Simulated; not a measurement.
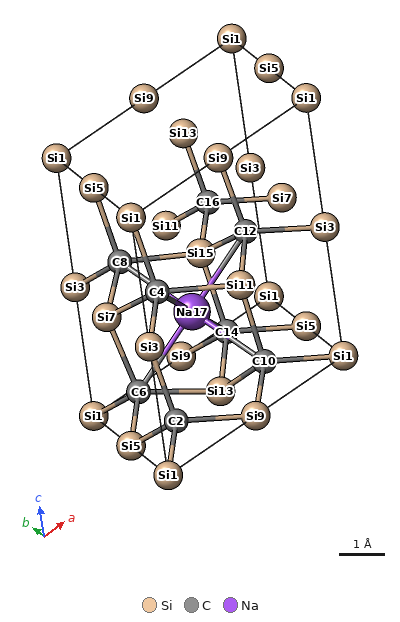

Figure 1. The input geometry (ball-and-stick view of the cell of the calculation, seen slightly off an axis; atoms are numbered from 1 in the order of the input). An atom can appear more than once, as a periodic image.

**Nudged elastic band, with input and output: NaSi8C8 (charge +1) (part 1 of 2)**

The run: nudged elastic band of NaSi8C8 (defect cell, 17 atoms in the cell, total charge +1). Method and program: DFT PBE, scalar-relativistic, plane waves, PAW, PAW set soft_1, no spin polarisation.

The structure derives from an entry of the Crystallography Open Database. It belongs to a series of runs on one base structure; here: band between the two ends. Figures and captions count atoms from 1; the log counts them from 0 in places.

Log:
```
Warning: neb: disabling space-group detection — the band's intermediate images generally break the endpoint symmetry, so no spatial operation reduces the k-mesh or symmetrises the density, except that a semilocal band can use its path's symmetry ahead of convergence; time reversal is kept, so that k and −k are solved as one point where they differ and the mesh holds both, and exact exchange and, on two spinor components, a DFT+U term hold to it where the run has them: on two components no moment then forms, and a state that bears one, which a typed moment (crystal.atoms[].spin; refused beside efield: under a hybrid functional) reaches, can lie lower, under hf by electronvolts; crystal.symmetry.detect: false (a key that needs symmetry detection or time reversal refuses this as the deck is read) with time_reversal: false beside it drops time reversal too
Engine: dft, aarch64-unknown-linux-gnu
Pseudopotentials: kind: paw
Pseudopotential: Si, paw, valence charge 4, recommended cutoff 420 eV (normal), [file]
Pseudopotential: C, paw, valence charge 4, recommended cutoff 420 eV (normal), [file]
Pseudopotential: Na, paw, valence charge 9, recommended cutoff 420 eV (normal), [file]
Functional definition: PBE
  parameter kappa = 0.804
  parameter beta = 0.06672455060314922
  exchange = pbe_x(kappa = kappa, mu = beta*pi^2/3)
  correlation = pbe_c(beta = beta)
NEB image 0
Crystal: 17 atoms, lattice volume = 164.399 Å³
Basis set: ecut = 420 eV, 3215 PW (Γ), exchange–correlation on 90×90×90 points (8 copies of the dense FFT grid, shifted against one another)
Bands: 53, of which v1, the nominal top of the filled ones, is band 36 counted from 1 (35 counted from 0)
Symmetry: 1 space group operations
k-points: 8
Non-local potential: Si, projectors of the file, l = 0: 2, l = 1: 2, l = 2: 1
Non-local potential: C, projectors of the file, l = 0: 2, l = 1: 2, l = 2: 1
Non-local potential: Na, projectors of the file, l = 0: 3, l = 1: 2, l = 2: 1
PAW form: soft (Blöchl's): semilocal exchange-correlation on the pseudo side does not see the compensation charge
PAW one-centre angular grid: Si, 110 points (default); XC on 64 Gauss nodes
PAW one-centre angular grid: C, 110 points (default); XC on 64 Gauss nodes
PAW one-centre angular grid: Na, 110 points (default); XC on 64 Gauss nodes
Initial density: superposition of atomic densities (chi_scale 0.1, normalization cell, long waves kept (reshape's long-wave potential 0.03 eV rms))
Initial wavefunctions: pseudopotential atomic-orbital guess
Functional: x = pbe(κ = 0.804, μ = 0.2195149727645171), c = pbe(β = 0.06672455060314922)
SCF iter   1: F=—  HF=-8601.410132 eV  |F-HF|=—  |Δ(HF+E_count)|=         —  Δρ=1.52e-1  dr2=4.83e1  ethr=3.10e-3  ⟨swp⟩=7.4  Hψ=2083  notcnv=0  defer=19
preconditioner: auto → Resta (q_TF=auto, 2.378 Å⁻¹)  ε∞=4.2  [insulator: Δε(μ)=3.103 eV  Ē_g=13.007 eV  σ=0.020 eV  W_gap=1.00  n_scr=26 (ndim 8)  ℏωp=23.2 eV  f_vac=0.000  D(μ)=0.00/eV (n_scr^D=0)  ε∞_Penn≈4.2]
SCF iter   2: F=—  HF=-8586.972072 eV  |F-HF|=—  |Δ(HF+E_count)|=    1.44e1  Δρ=5.34e-2  dr2=5.43e0  ethr=3.10e-3  ⟨swp⟩=4.9  Hψ=981  notcnv=0  defer=71
SCF iter   3: F=—  HF=-8585.577849 eV  |F-HF|=—  |Δ(HF+E_count)|=    1.39e0  Δρ=1.87e-2  dr2=4.38e-1  ethr=3.10e-3  ⟨swp⟩=3.0  Hψ=743  notcnv=0  defer=71
SCF iter   4: F=—  HF=-8585.539225 eV  |F-HF|=—  |Δ(HF+E_count)|=   3.86e-2  Δρ=2.51e-3  dr2=1.11e-2  ethr=6.09e-4  ⟨swp⟩=3.0  Hψ=735  notcnv=0  defer=71
SCF iter   5: F=—  HF=-8585.543315 eV  |F-HF|=—  |Δ(HF+E_count)|=   4.09e-3  Δρ=7.83e-4  dr2=6.28e-4  ethr=1.54e-5  ⟨swp⟩=3.0  Hψ=709  notcnv=0  defer=71
SCF iter   6: F=—  HF=-8585.543984 eV  |F-HF|=—  |Δ(HF+E_count)|=   6.69e-4  Δρ=1.99e-4  dr2=4.20e-5  ethr=8.73e-7  ⟨swp⟩=2.0  Hψ=661  notcnv=0  defer=71
SCF iter   7: F=—  HF=-8585.544002 eV  |F-HF|=—  |Δ(HF+E_count)|=   1.73e-5  Δρ=3.44e-5  dr2=1.23e-6  ethr=5.83e-8  ⟨swp⟩=2.0  Hψ=652  notcnv=0  defer=71
SCF iter   8: F=—  HF=-8585.544002 eV  |F-HF|=—  |Δ(HF+E_count)|=   7.42e-7  Δρ=1.00e-5  dr2=1.80e-7  ethr=1.39e-10  ⟨swp⟩=5.9  Hψ=1542  notcnv=0
SCF iter   9: F=-8585.544002 eV  HF=-8585.544002 eV  |F-HF|=2.33e-9  |Δ(HF+E_count)|=   3.27e-8  Δρ=2.07e-6  dr2=5.65e-9  ethr=1.39e-10  ⟨swp⟩=5.0  Hψ=1373  notcnv=0
SCF 1 converged in 9 iterations: F = -8585.544002 eV  dr2 = 5.65e-9
  greatest PAW one-centre occupation: 1.003 electrons in one spin orbital (limit 2), on the Na atom at site 16 (counted from 0), in its partial waves of l = 1
NSCF: frozen V_eff on 8 k-points
NEB image 6
SCF iter   1: F=—  HF=-8602.860824 eV  |F-HF|=—  |Δ(HF+E_count)|=         —  Δρ=1.54e-1  dr2=4.87e1  ethr=3.10e-3  ⟨swp⟩=7.2  Hψ=2032  notcnv=0  defer=18
preconditioner: auto → Resta (q_TF=auto, 2.378 Å⁻¹)  ε∞=4.2  [insulator: Δε(μ)=3.193 eV  Ē_g=12.900 eV  σ=0.020 eV  W_gap=1.00  n_scr=26 (ndim 8)  ℏωp=23.2 eV  f_vac=0.000  D(μ)=0.00/eV (n_scr^D=0)  ε∞_Penn≈4.2]
SCF iter   2: F=—  HF=-8588.160231 eV  |F-HF|=—  |Δ(HF+E_count)|=    1.47e1  Δρ=5.38e-2  dr2=5.54e0  ethr=3.10e-3  ⟨swp⟩=4.0  Hψ=1013  notcnv=0  defer=82
SCF iter   3: F=—  HF=-8586.663832 eV  |F-HF|=—  |Δ(HF+E_count)|=    1.50e0  Δρ=1.92e-2  dr2=5.25e-1  ethr=3.10e-3  ⟨swp⟩=3.4  Hψ=720  notcnv=0  defer=82
SCF iter   4: F=—  HF=-8586.588028 eV  |F-HF|=—  |Δ(HF+E_count)|=   7.58e-2  Δρ=2.64e-3  dr2=1.25e-2  ethr=7.30e-4  ⟨swp⟩=3.5  Hψ=760  notcnv=0  defer=82
SCF iter   5: F=—  HF=-8586.591163 eV  |F-HF|=—  |Δ(HF+E_count)|=   3.14e-3  Δρ=8.43e-4  dr2=9.12e-4  ethr=1.74e-5  ⟨swp⟩=2.5  Hψ=699  notcnv=0  defer=82
SCF iter   6: F=—  HF=-8586.591718 eV  |F-HF|=—  |Δ(HF+E_count)|=   5.55e-4  Δρ=2.57e-4  dr2=1.09e-4  ethr=1.27e-6  ⟨swp⟩=2.0  Hψ=636  notcnv=0  defer=82
SCF iter   7: F=—  HF=-8586.591710 eV  |F-HF|=—  |Δ(HF+E_count)|=   7.85e-6  Δρ=4.41e-5  dr2=1.87e-6  ethr=1.51e-7  ⟨swp⟩=2.0  Hψ=587  notcnv=0  defer=82
SCF iter   8: F=—  HF=-8586.591727 eV  |F-HF|=—  |Δ(HF+E_count)|=   1.64e-5  Δρ=1.54e-5  dr2=2.04e-7  ethr=2.60e-9  ⟨swp⟩=2.0  Hψ=657  notcnv=0  defer=82
SCF iter   9: F=-8586.591726 eV  HF=-8586.591726 eV  |F-HF|=9.48e-9  |Δ(HF+E_count)|=   6.62e-8  Δρ=2.92e-6  dr2=9.23e-9  ethr=1.39e-10  ⟨swp⟩=5.0  Hψ=1432  notcnv=0
SCF 2 converged in 9 iterations: F = -8586.591726 eV  dr2 = 9.23e-9
  greatest PAW one-centre occupation: 1.004 electrons in one spin orbital (limit 2), on the Na atom at site 16 (counted from 0), in its partial waves of l = 1
NSCF: frozen V_eff on 8 k-points
NEB end point (image 0): max|allowed force component| = 1.331e-2 eV/Å (the criterion of neb.relax_end_points is 1.000e-2)
NEB end point (image 6): max|allowed force component| = 7.558e-3 eV/Å (the criterion of neb.relax_end_points is 1.000e-2)
NEB image 1
SCF iter   1: F=—  HF=-8600.561490 eV  |F-HF|=—  |Δ(HF+E_count)|=         —  Δρ=1.52e-1  dr2=4.84e1  ethr=3.10e-3  ⟨swp⟩=7.2  Hψ=2112  notcnv=0  defer=20
preconditioner: auto → Resta (q_TF=auto, 2.378 Å⁻¹)  ε∞=4.2  [insulator: Δε(μ)=3.064 eV  Ē_g=12.997 eV  σ=0.020 eV  W_gap=1.00  n_scr=26 (ndim 8)  ℏωp=23.2 eV  f_vac=0.000  D(μ)=0.00/eV (n_scr^D=0)  ε∞_Penn≈4.2]
[...]
  greatest PAW one-centre occupation: 1.006 electrons in one spin orbital (limit 2), on the Na atom at site 16 (counted from 0), in its partial waves of l = 1
NEB image 2
preconditioner: auto → Resta (q_TF=auto, 2.378 Å⁻¹)  ε∞=4.2  [insulator: Δε(μ)=2.970 eV  Ē_g=12.958 eV  σ=0.020 eV  W_gap=1.00  n_scr=26 (ndim 8)  ℏωp=23.2 eV  f_vac=0.000  D(μ)=0.00/eV (n_scr^D=0)  ε∞_Penn≈4.2]
  greatest PAW one-centre occupation: 1.010 electrons in one spin orbital (limit 2), on the Na atom at site 16 (counted from 0), in its partial waves of l = 1
NEB image 3
preconditioner: auto → Resta (q_TF=auto, 2.378 Å⁻¹)  ε∞=4.2  [insulator: Δε(μ)=2.905 eV  Ē_g=12.909 eV  σ=0.020 eV  W_gap=1.00  n_scr=26 (ndim 8)  ℏωp=23.2 eV  f_vac=0.000  D(μ)=0.00/eV (n_scr^D=0)  ε∞_Penn≈4.2]
  greatest PAW one-centre occupation: 1.012 electrons in one spin orbital (limit 2), on the Na atom at site 16 (counted from 0), in its partial waves of l = 1
NEB image 4
preconditioner: auto → Resta (q_TF=auto, 2.378 Å⁻¹)  ε∞=4.2  [insulator: Δε(μ)=2.930 eV  Ē_g=12.881 eV  σ=0.020 eV  W_gap=1.00  n_scr=26 (ndim 8)  ℏωp=23.2 eV  f_vac=0.000  D(μ)=0.00/eV (n_scr^D=0)  ε∞_Penn≈4.2]
  greatest PAW one-centre occupation: 1.009 electrons in one spin orbital (limit 2), on the Na atom at site 16 (counted from 0), in its partial waves of l = 1
NEB image 5
preconditioner: auto → Resta (q_TF=auto, 2.378 Å⁻¹)  ε∞=4.2  [insulator: Δε(μ)=3.057 eV  Ē_g=12.891 eV  σ=0.020 eV  W_gap=1.00  n_scr=26 (ndim 8)  ℏωp=23.2 eV  f_vac=0.000  D(μ)=0.00/eV (n_scr^D=0)  ε∞_Penn≈4.2]
NEB iter   1: max|band force component| = 4.185e0 eV/Å  barrier→ = 2.9736 eV  barrier← = 4.0214 eV  Δτ_max = 0.0633 Å  (63 SCF iters)
NEB image 1
Initial density: handed on by an earlier stage of this run
Initial wavefunctions: those handed on with the density
preconditioner: auto → Resta (q_TF=auto, 2.378 Å⁻¹)  ε∞=4.6  [insulator: Δε(μ)=0.849 eV  Ē_g=12.132 eV  σ=0.020 eV  W_gap=1.00  n_scr=26 (ndim 8)  ℏωp=23.2 eV  f_vac=0.000  D(μ)=0.00/eV (n_scr^D=0)  ε∞_Penn≈4.6]
  greatest PAW one-centre occupation: 1.005 electrons in one spin orbital (limit 2), on the Na atom at site 16 (counted from 0), in its partial waves of l = 1
NEB image 2
preconditioner: auto → Resta (q_TF=auto, 2.378 Å⁻¹)  ε∞=4.7  [insulator: Δε(μ)=0.880 eV  Ē_g=12.105 eV  σ=0.020 eV  W_gap=1.00  n_scr=26 (ndim 8)  ℏωp=23.2 eV  f_vac=0.000  D(μ)=0.00/eV (n_scr^D=0)  ε∞_Penn≈4.7]
  greatest PAW one-centre occupation: 1.007 electrons in one spin orbital (limit 2), on the Na atom at site 16 (counted from 0), in its partial waves of l = 1
NEB image 3
preconditioner: auto → Resta (q_TF=auto, 2.378 Å⁻¹)  ε∞=4.7  [insulator: Δε(μ)=0.930 eV  Ē_g=12.065 eV  σ=0.020 eV  W_gap=1.00  n_scr=26 (ndim 8)  ℏωp=23.2 eV  f_vac=0.000  D(μ)=0.00/eV (n_scr^D=0)  ε∞_Penn≈4.7]
  greatest PAW one-centre occupation: 1.008 electrons in one spin orbital (limit 2), on the Na atom at site 16 (counted from 0), in its partial waves of l = 1
NEB image 4
preconditioner: auto → Resta (q_TF=auto, 2.378 Å⁻¹)  ε∞=4.2  [insulator: Δε(μ)=0.947 eV  Ē_g=13.587 eV  σ=0.020 eV  W_gap=1.00  n_scr=26 (ndim 8)  ℏωp=24.2 eV  f_vac=0.000  D(μ)=0.00/eV (n_scr^D=0)  ε∞_Penn≈4.2]
NEB image 5
preconditioner: auto → Resta (q_TF=auto, 2.378 Å⁻¹)  ε∞=4.2  [insulator: Δε(μ)=1.055 eV  Ē_g=13.549 eV  σ=0.020 eV  W_gap=1.00  n_scr=26 (ndim 8)  ℏωp=24.2 eV  f_vac=0.000  D(μ)=0.00/eV (n_scr^D=0)  ε∞_Penn≈4.2]
NEB iter   2: max|band force component| = 1.268e0 eV/Å  barrier→ = 2.0096 eV  barrier← = 3.0574 eV  Δτ_max = 0.0759 Å  (34 SCF iters)
[... from here on the SCF iterations and repeated set-up lines of each step are left out, up to the last step ...]
NEB image 1
NEB image 2
NEB image 3
NEB image 4
NEB image 5
NEB iter   3: max|band force component| = 1.887e0 eV/Å  barrier→ = 1.9706 eV  barrier← = 3.0183 eV  Δτ_max = 0.0102 Å  (35 SCF iters)
NEB image 1
NEB image 2
NEB image 3
NEB image 4
NEB image 5
NEB iter   4: max|band force component| = 1.469e0 eV/Å  barrier→ = 1.8647 eV  barrier← = 2.9124 eV  Δτ_max = 0.0184 Å  (29 SCF iters)
NEB image 1
NEB image 2
NEB image 3
NEB image 4
NEB image 5
NEB iter   5: max|band force component| = 7.526e-1 eV/Å  barrier→ = 1.7373 eV  barrier← = 2.7850 eV  Δτ_max = 0.0230 Å  (29 SCF iters)
NEB image 1
NEB image 2
NEB image 3
NEB image 4
NEB image 5
NEB iter   6: max|band force component| = 5.241e-1 eV/Å  barrier→ = 1.6763 eV  barrier← = 2.7241 eV  Δτ_max = 0.0028 Å  (30 SCF iters)
NEB image 1
NEB image 2
NEB image 3
NEB image 4
NEB image 5
NEB iter   7: max|band force component| = 4.350e-1 eV/Å  barrier→ = 1.6669 eV  barrier← = 2.7146 eV  CI = image 3  Δτ_max = 0.0050 Å  (22 SCF iters)
NEB image 1
NEB image 2
NEB image 3
NEB image 4
NEB image 5
NEB iter   8: max|band force component| = 3.198e-1 eV/Å  barrier→ = 1.6526 eV  barrier← = 2.7004 eV  CI = image 3  Δτ_max = 0.0066 Å  (25 SCF iters)
NEB image 1
NEB image 2
NEB image 3
NEB image 4
NEB image 5
NEB iter   9: max|band force component| = 3.437e-1 eV/Å  barrier→ = 1.6376 eV  barrier← = 2.6853 eV  CI = image 3  Δτ_max = 0.0083 Å  (25 SCF iters)
NEB image 1
NEB image 2
NEB image 3
NEB image 4
NEB image 5
NEB iter  10: max|band force component| = 3.907e-1 eV/Å  barrier→ = 1.6234 eV  barrier← = 2.6711 eV  CI = image 3  Δτ_max = 0.0098 Å  (25 SCF iters)
NEB image 1
NEB image 2
NEB image 3
NEB image 4
NEB image 5
NEB iter  11: max|band force component| = 3.694e-1 eV/Å  barrier→ = 1.6092 eV  barrier← = 2.6569 eV  CI = image 3  Δτ_max = 0.0124 Å  (25 SCF iters)
NEB image 1
NEB image 2
NEB image 3
NEB image 4
NEB image 5
NEB iter  12: max|band force component| = 2.996e-1 eV/Å  barrier→ = 1.5938 eV  barrier← = 2.6415 eV  CI = image 3  Δτ_max = 0.0161 Å  (26 SCF iters)
NEB image 1
NEB image 2
NEB image 3
NEB image 4
NEB image 5
NEB iter  13: max|band force component| = 1.782e-1 eV/Å  barrier→ = 1.5769 eV  barrier← = 2.6246 eV  CI = image 3  Δτ_max = 0.0189 Å  (28 SCF iters)
NEB image 1
NEB image 2
NEB image 3
NEB image 4
NEB image 5
NEB iter  14: max|band force component| = 1.920e-1 eV/Å  barrier→ = 1.5619 eV  barrier← = 2.6096 eV  CI = image 3  Δτ_max = 0.0190 Å  (30 SCF iters)
NEB image 1
NEB image 2
NEB image 3
NEB image 4
NEB image 5
NEB iter  15: max|band force component| = 1.941e-1 eV/Å  barrier→ = 1.5508 eV  barrier← = 2.5985 eV  CI = image 3  Δτ_max = 0.0184 Å  (28 SCF iters)
NEB image 1
NEB image 2
NEB image 3
NEB image 4
NEB image 5
NEB iter  16: max|band force component| = 1.346e-1 eV/Å  barrier→ = 1.5449 eV  barrier← = 2.5927 eV  CI = image 3  Δτ_max = 0.0004 Å  (29 SCF iters)
NEB image 1
NEB image 2
NEB image 3
NEB image 4
NEB image 5
NEB iter  17: max|band force component| = 1.306e-1 eV/Å  barrier→ = 1.5447 eV  barrier← = 2.5925 eV  CI = image 3  Δτ_max = 0.0009 Å  (15 SCF iters)
NEB image 1
NEB image 2
NEB image 3
NEB image 4
NEB image 5
NEB iter  18: max|band force component| = 1.232e-1 eV/Å  barrier→ = 1.5444 eV  barrier← = 2.5921 eV  CI = image 3  Δτ_max = 0.0013 Å  (17 SCF iters)
NEB image 1
NEB image 2
NEB image 3
NEB image 4
NEB image 5
NEB iter  19: max|band force component| = 1.128e-1 eV/Å  barrier→ = 1.5439 eV  barrier← = 2.5917 eV  CI = image 3  Δτ_max = 0.0017 Å  (20 SCF iters)
NEB image 1
NEB image 2
NEB image 3
NEB image 4
NEB image 5
NEB iter  20: max|band force component| = 1.047e-1 eV/Å  barrier→ = 1.5435 eV  barrier← = 2.5913 eV  CI = image 3  Δτ_max = 0.0020 Å  (20 SCF iters)
NEB image 1
NEB image 2
NEB image 3
NEB image 4
NEB image 5
NEB iter  21: max|band force component| = 9.563e-2 eV/Å  barrier→ = 1.5433 eV  barrier← = 2.5910 eV  CI = image 3  Δτ_max = 0.0023 Å  (20 SCF iters)
NEB image 1
NEB image 2
NEB image 3
NEB image 4
NEB image 5
NEB iter  22: max|band force component| = 8.531e-2 eV/Å  barrier→ = 1.5431 eV  barrier← = 2.5908 eV  CI = image 3  Δτ_max = 0.0029 Å  (20 SCF iters)
NEB image 1
NEB image 2
NEB image 3
NEB image 4
NEB image 5
NEB iter  23: max|band force component| = 7.814e-2 eV/Å  barrier→ = 1.5431 eV  barrier← = 2.5908 eV  CI = image 3  Δτ_max = 0.0036 Å  (20 SCF iters)
NEB image 1
NEB image 2
NEB image 3
NEB image 4
NEB image 5
NEB iter  24: max|band force component| = 6.396e-2 eV/Å  barrier→ = 1.5431 eV  barrier← = 2.5908 eV  CI = image 3  Δτ_max = 0.0042 Å  (20 SCF iters)
NEB image 1
NEB image 2
NEB image 3
NEB image 4
NEB image 5
NEB iter  25: max|band force component| = 5.879e-2 eV/Å  barrier→ = 1.5432 eV  barrier← = 2.5909 eV  CI = image 3  Δτ_max = 0.0046 Å  (21 SCF iters)
NEB image 1
NEB image 2
NEB image 3
NEB image 4
NEB image 5
NEB iter  26: max|band force component| = 6.443e-2 eV/Å  barrier→ = 1.5433 eV  barrier← = 2.5910 eV  CI = image 3  Δτ_max = 0.0001 Å  (22 SCF iters)
NEB image 1
NEB image 2
NEB image 3
NEB image 4
NEB image 5
NEB iter  27: max|band force component| = 6.334e-2 eV/Å  barrier→ = 1.5433 eV  barrier← = 2.5910 eV  CI = image 3  Δτ_max = 0.0002 Å  (10 SCF iters)
NEB image 1
NEB image 2
NEB image 3
NEB image 4
NEB image 5
NEB iter  28: max|band force component| = 6.121e-2 eV/Å  barrier→ = 1.5433 eV  barrier← = 2.5910 eV  CI = image 3  Δτ_max = 0.0003 Å  (13 SCF iters)
NEB image 1
NEB image 2
NEB image 3
NEB image 4
NEB image 5
NEB iter  29: max|band force component| = 5.810e-2 eV/Å  barrier→ = 1.5432 eV  barrier← = 2.5910 eV  CI = image 3  Δτ_max = 0.0004 Å  (15 SCF iters)
NEB image 1
NEB image 2
NEB image 3
NEB image 4
NEB image 5
NEB iter  30: max|band force component| = 5.411e-2 eV/Å  barrier→ = 1.5432 eV  barrier← = 2.5909 eV  CI = image 3  Δτ_max = 0.0005 Å  (15 SCF iters)
NEB image 1
NEB image 2
NEB image 3
NEB image 4
NEB image 5
NEB iter  31: max|band force component| = 4.937e-2 eV/Å  barrier→ = 1.5432 eV  barrier← = 2.5909 eV  CI = image 3  Δτ_max = 0.0006 Å  (15 SCF iters)
NEB image 1
NEB image 2
NEB image 3
NEB image 4
NEB image 5
NEB iter  32: max|band force component| = 4.404e-2 eV/Å  barrier→ = 1.5431 eV  barrier← = 2.5909 eV  CI = image 3  Δτ_max = 0.0008 Å  (15 SCF iters)
NEB image 1
NEB image 2
NEB image 3
NEB image 4
NEB image 5
NEB iter  33: max|band force component| = 3.767e-2 eV/Å  barrier→ = 1.5431 eV  barrier← = 2.5908 eV  CI = image 3  Δτ_max = 0.0010 Å  (15 SCF iters)
NEB image 1
NEB image 2
preconditioner: auto → Resta (q_TF=auto, 2.378 Å⁻¹)  ε∞=4.7  [insulator: Δε(μ)=0.811 eV  Ē_g=12.032 eV  σ=0.020 eV  W_gap=1.00  n_scr=26 (ndim 8)  ℏωp=23.2 eV  f_vac=0.000  D(μ)=0.00/eV (n_scr^D=0)  ε∞_Penn≈4.7]
NEB image 3
preconditioner: auto → Resta (q_TF=auto, 2.378 Å⁻¹)  ε∞=4.7  [insulator: Δε(μ)=0.833 eV  Ē_g=11.972 eV  σ=0.020 eV  W_gap=1.00  n_scr=26 (ndim 8)  ℏωp=23.2 eV  f_vac=0.000  D(μ)=0.00/eV (n_scr^D=0)  ε∞_Penn≈4.7]
NEB image 4
NEB image 5
NEB iter  34: max|band force component| = 3.040e-2 eV/Å  barrier→ = 1.5431 eV  barrier← = 2.5908 eV  CI = image 3  Δτ_max = 0.0012 Å  (15 SCF iters)
```

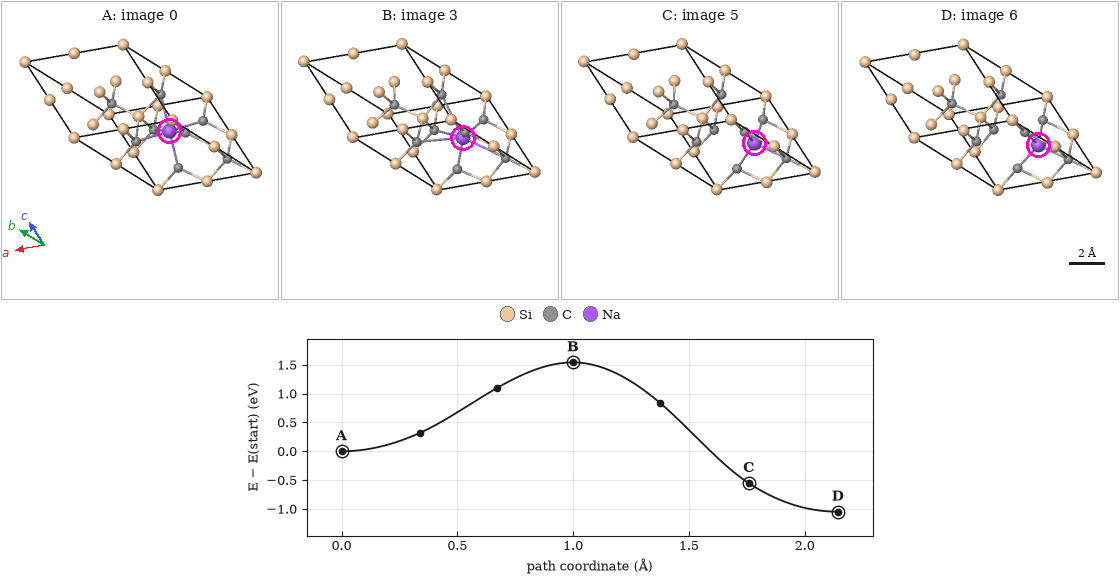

Figure 2. Images of the last band (counted from 0; ball-and-stick, reduced simulation cell, seen at an oblique angle), with the moving atom and its periodic copies ringed, above the energy along the path; the line is a cubic interpolation that uses the forces. The highest image is number 3, 1.543 eV above the start and 2.591 eV above the end (the climbing image); the end lies 1.048 eV below the start. The path is 2.14 Å long, and Na17 moves most (1.88 Å). The band converged in 35 iterations.

```
NEB image 1
NEB image 2
NEB image 3
NEB image 4
NEB image 5
preconditioner: auto → Resta (q_TF=auto, 2.378 Å⁻¹)  ε∞=4.2  [insulator: Δε(μ)=1.118 eV  Ē_g=13.493 eV  σ=0.020 eV  W_gap=1.00  n_scr=26 (ndim 8)  ℏωp=24.2 eV  f_vac=0.000  D(μ)=0.00/eV (n_scr^D=0)  ε∞_Penn≈4.2]
NEB image 1
NSCF: frozen V_eff on 8 k-points
NEB image 2
NSCF: frozen V_eff on 8 k-points
NEB image 4
NSCF: frozen V_eff on 8 k-points
NEB image 5
NSCF: frozen V_eff on 8 k-points
NEB image 3
NSCF: frozen V_eff on 8 k-points
the band table was solved once a step of the walk had ended and its energy, with any forces and stress, was formed, with the checks that follow a solve (2007 applications of the Hamiltonian). They found nothing against the state; the energy, forces and stress were not computed again (output.eigenvalues in the input reference)
```

The PBE path search behind this (17 atoms in its input) took 11 min (wall time) on one thread of Arm Neoverse V1, with a peak memory of 0.59 GiB. Command: `dft run input.yaml --threads 1 --pin off --max-ram 3072MiB --backend cpu --events-out ev --progress --plain --runs-dir out`. The host was shared with other jobs. The program was a development build.
